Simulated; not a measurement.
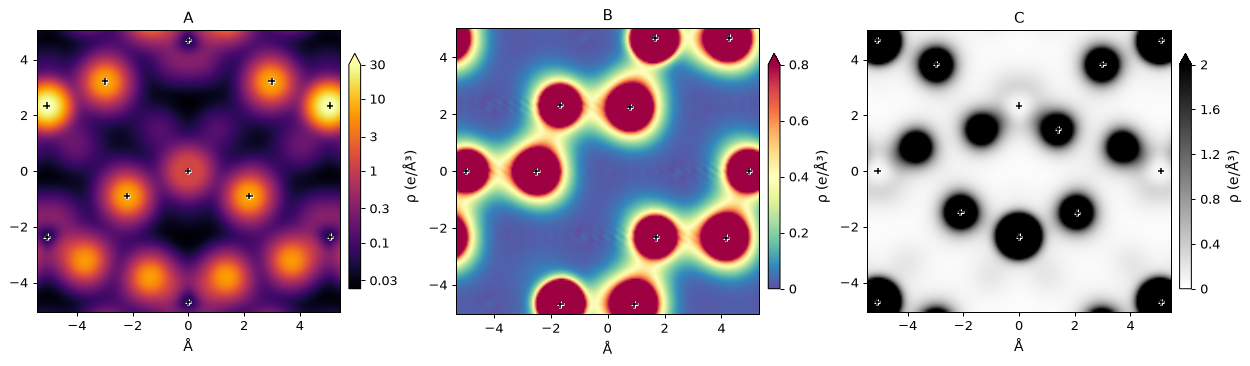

The valence pseudo-density of 3 systems, each on a plane through atoms (crosses mark nuclei in the plane).

Level of theory: DFT PBE, scalar-relativistic, plane waves, PAW.

System 1: Hf5Si6SnO24 (cell with a defect), the (110) plane of the calculation cell. 

System 2: ScGa15As16 (cell with a defect), the (11̄0) plane of the calculation cell. 

```
Sc Ga As
1.0
    -5.74598   -5.74598    5.74598
     5.74598    5.74598    5.74598
    -5.74598    5.74598   -5.74598
Sc Ga As
1 15 16
Direct
  0.25000 0.50000 0.25000
  0.50306 0.50000 0.99871
  0.25000 0.75306 0.99871
  0.75000 0.50000 0.75000
  0.50129 0.75129 0.75436
  0.25000 0.00000 0.75000
  0.99871 0.50000 0.50306
  0.75436 0.75129 0.50129
  0.50129 0.00436 0.50129
  0.25000 0.24871 0.50306
  0.99871 0.75306 0.25000
  0.75000 0.00000 0.25000
  0.50306 0.24871 0.25000
  0.99694 0.99564 0.99694
  0.74564 0.24694 0.99694
  0.99694 0.24694 0.74564
  0.98861 0.23861 0.98861
  0.25000 0.24914 0.75171
  0.99914 0.50000 0.75171
  0.50086 0.25257 0.50086
  0.25000 0.50000 0.51139
  0.00257 0.75086 0.50086
  0.75171 0.24914 0.25000
  0.51139 0.50000 0.25000
  0.25000 0.76139 0.25000
  0.99914 0.00171 0.25000
  0.75171 0.50000 0.99914
  0.50086 0.75086 0.00257
  0.25000 0.00171 0.99914
  0.74829 0.74743 0.74829
  0.49743 0.99829 0.74829
  0.74829 0.99829 0.49743
```

System 3: Hf5Si6CO24 (cell with a defect), the (110) plane of the calculation cell. 

```cif
data_structure
_symmetry_space_group_name_H-M 'P 1'
_symmetry_Int_Tables_number 1
_cell_length_a 6.6449
_cell_length_b 6.6449
_cell_length_c 10.1726
_cell_angle_alpha 109.063
_cell_angle_beta 109.063
_cell_angle_gamma 90.000
_cell_volume 398.38
loop_
_atom_site_label
_atom_site_type_symbol
_atom_site_fract_x
_atom_site_fract_y
_atom_site_fract_z
_atom_site_occupancy
C1 C 0.00000 0.00000 0.00000 1
Hf1 Hf 0.33313 0.33313 0.66626 1
Hf2 Hf 0.66687 0.66687 0.33374 1
Hf3 Hf 0.25000 0.75000 0.50000 1
Hf4 Hf 0.58298 0.08298 0.16596 1
Hf5 Hf 0.91702 0.41702 0.83404 1
Si1 Si 0.75000 0.25000 0.50000 1
Si2 Si 0.08351 0.58351 0.16703 1
Si3 Si 0.41649 0.91649 0.83297 1
Si4 Si 0.83459 0.83459 0.66917 1
Si5 Si 0.16541 0.16541 0.33083 1
Si6 Si 0.50000 0.50000 0.00000 1
O1 O 0.88906 0.69590 0.77812 1
O2 O 0.22699 0.04256 0.45399 1
O3 O 0.56078 0.37776 0.12156 1
O4 O 0.62284 0.30916 0.61832 1
O5 O 0.95989 0.64391 0.28782 1
O6 O 0.29727 0.97900 0.95800 1
O7 O 0.99548 0.30916 0.61832 1
O8 O 0.32792 0.64391 0.28782 1
O9 O 0.66073 0.97900 0.95800 1
O10 O 0.22699 0.41143 0.45399 1
O11 O 0.56078 0.74381 0.12156 1
O12 O 0.88906 0.08222 0.77812 1
O13 O 0.95744 0.77301 0.54601 1
O14 O 0.30410 0.11094 0.22188 1
O15 O 0.62224 0.43922 0.87844 1
O16 O 0.69084 0.37716 0.38168 1
O17 O 0.02100 0.70273 0.04200 1
O18 O 0.35609 0.04011 0.71218 1
O19 O 0.69084 0.00452 0.38168 1
O20 O 0.02100 0.33927 0.04200 1
O21 O 0.35609 0.67208 0.71218 1
O22 O 0.91778 0.11094 0.22188 1
O23 O 0.25619 0.43922 0.87844 1
O24 O 0.58857 0.77301 0.54601 1
```

Question: Match each panel to its system.

Answer: Panel A is system 3, Hf5Si6CO24: the plane holds C, Hf, Si and O. Panel B is system 2, ScGa15As16: the plane holds Sc, Ga and As. Ga–As (2.47 Å): ρ at the midpoint is about 0.49 e/Å³. Panel C is system 1, Hf5Si6SnO24: the plane holds Hf, Si and O. Si–O (1.65 Å): the density is about 1.2 e/Å³ at the midpoint.

Run times: 3 timed runs behind this (PBE relaxation; inputs of 32 to 36 atoms) took 15 to 84 s of wall time each, on 8 threads of Arm Neoverse V1 or Arm Neoverse V2. Launch command: `dft run input.yaml --threads 8 --pin off --max-ram 16384MiB --backend cpu --events-out ev --progress --plain --runs-dir out`. The hosts were shared, so the times are rough. The program was a development build.
